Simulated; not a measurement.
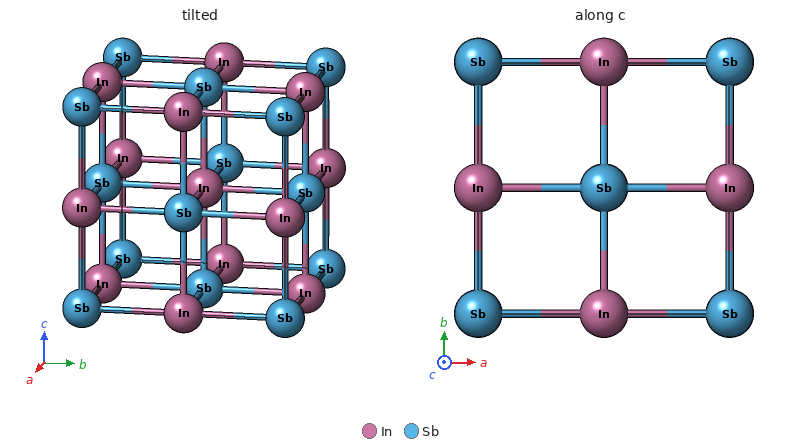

A ball-and-stick rendering, viewed slightly off an axis and along the c axis. The edges of the drawn cell (a repeat of the simulation cell) are marked. Cell: a = 6.08 Å, b = 6.08 Å, c = 6.10 Å, α = 90.00°, β = 90.00°, γ = 90.00°.

Origin of the cell: a structure listed in the Materials Project. Earlier steps of the study may have refined or changed the cell and positions. The program was used for an electronic-structure calculation on it.

What can be read from this drawing?

Composition: InSb. Strictly the space group is I4/mmm (No. 139, within 0.01 Å). It is a distorted form of a face-centred cubic structure, space group Fm-3m (No. 225) within 0.25 Å: rock salt (NaCl type). The cell comprises 4 formula units: 4 In, 4 Sb. Each In atom has six Sb in an octahedral arrangement at about 3.0 Å around it. Each Sb has six In in an octahedral arrangement at about 3.0 Å. The bonds build a three-dimensional framework.

Method used: DFT r2SCAN, scalar-relativistic, plane waves, PAW. It ran with a kinetic-energy cutoff of 500 eV, k-points about 0.15 Å⁻¹ apart, Gaussian smearing of 0.1 eV, no spin polarisation.

Metal or not?

No gap: in this calculation bands cross the Fermi level.

What are the atomic charges by Bader's partition?

In +0.48 e; Sb -0.48 e.

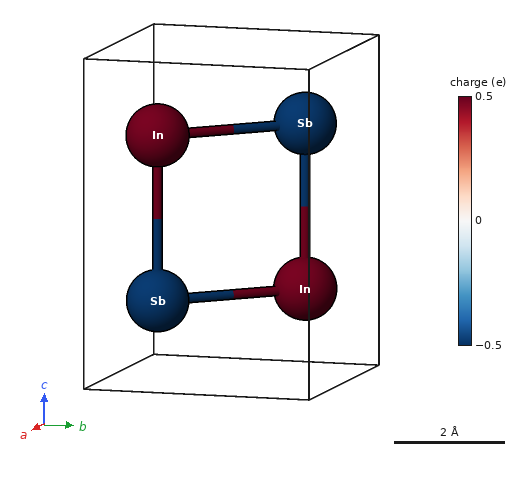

The atoms coloured by those charges. The run's cell of 4 atoms is drawn, so axes and origin can differ from the first picture.

Is the structure in equilibrium?

Yes. All forces vanish to within 0.01 eV/Å. The pressure is 0.0 GPa, close to zero.

Run time: the r2SCAN single point behind this (4 atoms in its input) took 4.9 min of wall time on one thread of Intel Xeon Platinum 8375C (Ice Lake), with a peak memory of 1.6 GiB. Command: `dft run input.yaml --threads 1 --pin off --max-ram 2560MiB --backend cpu --events-out ev --progress --plain --runs-dir out`. The host was shared with other jobs. The program was a development build.
